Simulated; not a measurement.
A series of calculations on Te2Ru

Part 1: Relaxation

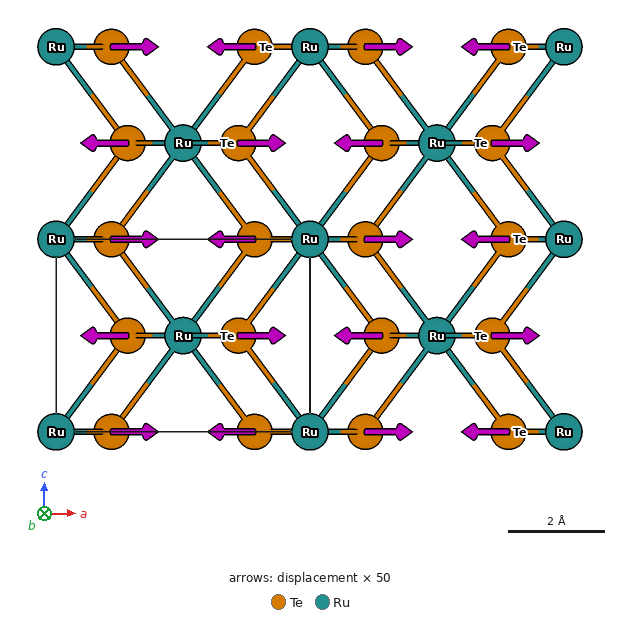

A relaxation of a crystal of Te2Ru (set up in Pnnm). The starting structure is drawn; purple arrows show the displacements (the part carried along by the change of the cell is left out), magnified 50 times.

The picture is a ball-and-stick view of the cell of the calculation, repeated 2 × 1 × 2 with one cell outlined, seen along the b axis.

These are results of an electronic-structure code, DFT LDA, scalar-relativistic, plane waves, PAW, not measurements. (plane-wave cutoff 420 eV; k-point mesh 8 × 6 × 10; occupations gaussian; smearing width 0.02 eV; no spin polarisation; cell and atoms relaxed; force threshold 0.005 eV/Å; at most 80 steps)

> Describe the change and its energy.

After 2 accepted moves (5 points after the start) the energy has fallen by 7.8 meV per atom. Largest force component: 0.27 eV/Å at the start, 0.0011 eV/Å at the end. Pressure: −3.16 GPa at the start and −0.01 GPa at the end. The line search rejected the trial steps at points 1, 3 of the run, counted from 0. The SCF was repeated once at an unchanged geometry on a basis and grid sized afresh for the cell, which shifted the energy by 0.2 meV per atom at most. The largest moves relative to the cell, 0.023 Å, are those of Te atoms. Ru stays in place. The volume changes by −2.4 %, with a 5.292 → 5.235 Å (−1.1 %), b 6.404 → 6.347 Å (−0.9 %), c 4.012 → 3.992 Å (−0.5 %). Near-neighbour distances that change, for instance: Ru–Te 2.640 → 2.613 Å, Ru–Te 2.622 → 2.596 Å, Te–Te 2.864 → 2.882 Å. The space group stays Pnnm (No. 58). The run took 11 min on 1 thread of Arm Neoverse N1, on a shared host, peak memory 0.84 GiB.

Part 2: Relaxation

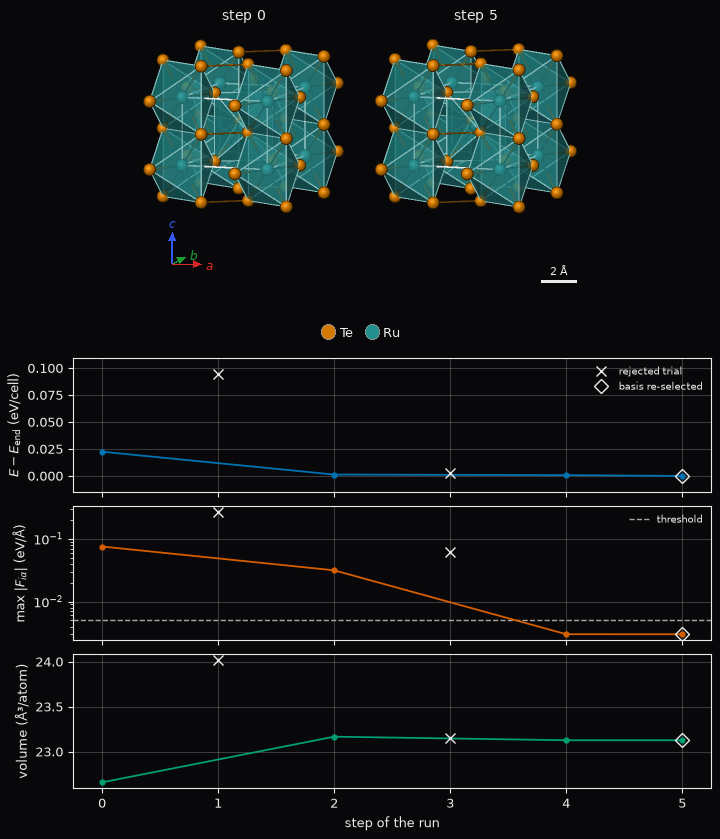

First and last geometry of a relaxation of crystalline Te₂Ru (set up in Pnnm), with the history of the run. A polyhedral model of the cell of the calculation, seen slightly off an axis.

All numbers below come from DFT r2SCAN, scalar-relativistic, plane waves, PAW. Set-up: plane-wave cutoff 500 eV; k-point mesh 6 × 4 × 8; occupations gaussian; smearing width 0.02 eV; no spin polarisation; cell and atoms relaxed; force threshold 0.005 eV/Å; at most 80 steps.

> What do the curves and the structures tell?

It converged. After 2 accepted moves (5 points after the start) the energy has fallen by 22.5 meV per cell of the calculation. The largest force component goes from 0.075 to 0.003 eV/Å. The pressure goes from 2.44 to 0.00 GPa. The line search rejected the trial steps at points 1, 3 of the run, counted from 0. The SCF was repeated once at an unchanged geometry on a basis and grid sized afresh for the cell, which shifted the energy by 0.8 meV per cell of the calculation at most. The largest moves relative to the cell, 0.009 Å, are those of Te atoms. Ru stays in place. The drawn cell changes as follows: a 5.292 → 5.334 Å (+0.8 %), b 6.404 → 6.441 Å (+0.6 %), c 4.012 → 4.038 Å (+0.7 %); the volume changes by +2.1 %. Near-neighbour distances that change, for instance: Te–Te 2.864 → 2.902 Å, Ru–Te 2.622 → 2.639 Å, Ru–Te 2.640 → 2.655 Å. The space group stays Pnnm (No. 58).

```tsv
step	E − E(0), meV/atom	largest force component, eV/Å	pressure, GPa	volume, Å³/atom	note
0	0.00	0.0755	2.44	22.659	
1	12.00	0.2682	-3.72	24.018	rejected
2	-3.53	0.0315	-0.19	23.167	
3	-3.32	0.0613	-0.06	23.151	rejected
4	-3.62	0.0030	0.00	23.127	
5	-3.75	0.0030	0.00	23.127	same geometry, new basis
```

Part 3: A change

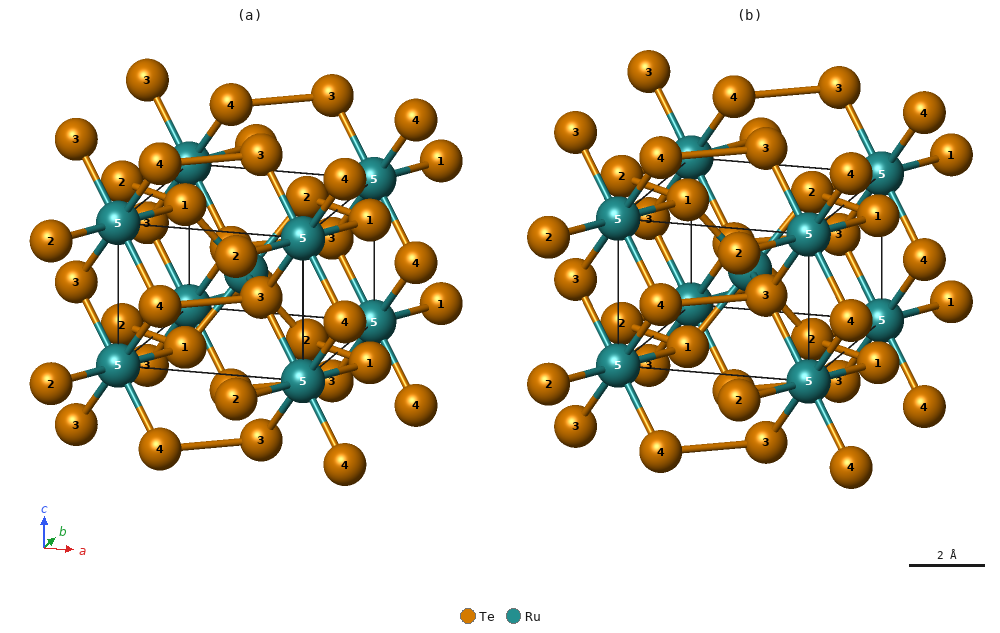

Left: a crystal of Te₂Ru (set up in Pnnm). Right: the same structure after one change, at the same scale. The picture is a ball-and-stick view of the cell of the calculation, seen slightly off an axis.

Method: DFT LDA, scalar-relativistic, plane waves, PAW. (plane-wave cutoff 420 eV; k-point mesh 8 × 6 × 10; occupations gaussian; smearing width 0.02 eV; no spin polarisation)

What distinguishes the right structure from the left one?

Equal strain along all axes, +3.0 %, is applied. The cell is then held and the atoms relaxed.

What does the change do?

The energy rises by 64.6 meV per atom. Pressure: 0.0 GPa before, −9.2 GPa after. The principal stresses (compression positive) are −8.6 GPa along a, −9.3 GPa along c, −9.7 GPa along b. The volume changes by +9.3 %, with a 5.235 → 5.392 Å (+3.0 %), b 6.347 → 6.538 Å (+3.0 %), c 3.992 → 4.112 Å (+3.0 %). The largest moves relative to the cell, 0.015 Å, are those of Te atoms. Ru stays in place. Near-neighbour distances before and after: Te–Te 2.882 → 2.993 Å, Ru–Te 2.596 → 2.681 Å, Ru–Te 2.613 → 2.683 Å. The space group stays Pnnm (No. 58).

Part 4: Series

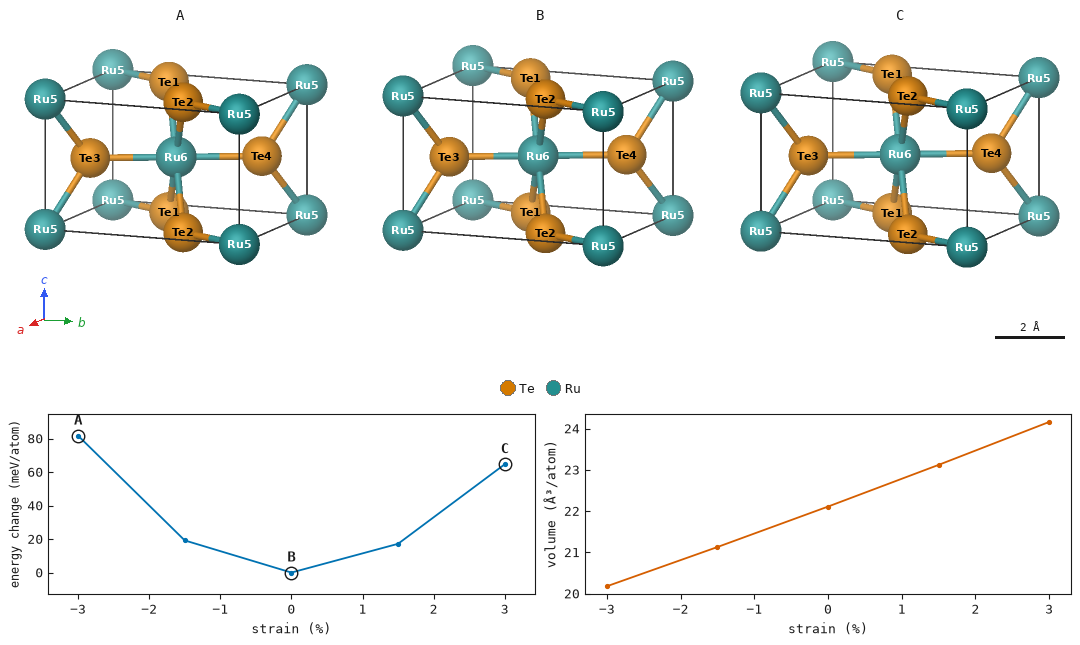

Members of a series of calculations on a crystal of Te2Ru (set up in Pnnm), marked on the first curve. Style: ball-and-stick. Shown: the cell of the calculation, slightly off an axis.

These are results of DFT LDA, scalar-relativistic, plane waves, PAW, not measurements. Set-up: plane-wave cutoff 420 eV; k-point mesh 8 × 6 × 10; occupations gaussian; smearing width 0.02 eV; no spin polarisation.

### Which kind of strain is it, and how does the structure respond?

Equal strain along all axes, cell held, atoms relaxed. A (strain −3.0 %): energy change 81.7 meV/atom, volume 20.18 Å³ per atom. B (strain 0.0 %): energy change 0.0 meV/atom, volume 22.11 Å³ per atom. C (strain 3.0 %): energy change 64.6 meV/atom, volume 24.16 Å³ per atom. The rest compares A with C. Cell: a 5.078 → 5.392 Å (+6.2 %), b 6.157 → 6.538 Å (+6.2 %), c 3.873 → 4.112 Å (+6.2 %). Volume +19.7 %. Some distances before and after: Te–Te 2.776 → 2.993 Å, Ru–Te 2.513 → 2.681 Å, Ru–Te 2.541 → 2.683 Å.
